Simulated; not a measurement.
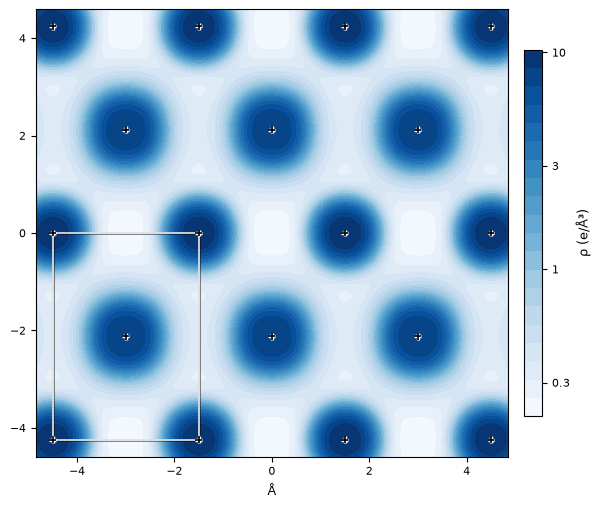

The valence electron density on a plane through atoms (crosses mark nuclei in the plane).

The calculation used DFT PBE, scalar-relativistic, plane waves, PAW.

Candidates:
A. TiAl, a = 2.82 Å, b = 2.82 Å, c = 4.08 Å, α = 90.00°, β = 90.00°, γ = 90.00°. Space group P4/mmm; computed without spin polarisation.
B. ZnPt, a = 2.88 Å, b = 2.88 Å, c = 3.53 Å, α = 90.00°, β = 90.00°, γ = 90.00°. Space group P4/mmm.
C. TiOs, a = 3.00 Å, b = 3.00 Å, c = 3.00 Å, α = 90.00°, β = 90.00°, γ = 90.00°. Space group Pm-3m; changed on purpose from its base cell (volume × 0.91); computed pressure about 28 GPa in this cell; computed without spin polarisation.

### Which system is this?

Candidate C: TiOs on the (110) plane of the conventional cell, which holds Ti and Os. Ti–Os (2.60 Å): the density is about 0.42 e/Å³ at the midpoint.

Time and hardware: 3 timed runs behind this (inputs of 2 atoms) took 6.7 to 39 s of wall time each, on one thread of Arm Neoverse V1 or Intel Xeon Platinum 8259CL (Skylake/Cascade Lake). The hosts were shared, and the program was a development build.
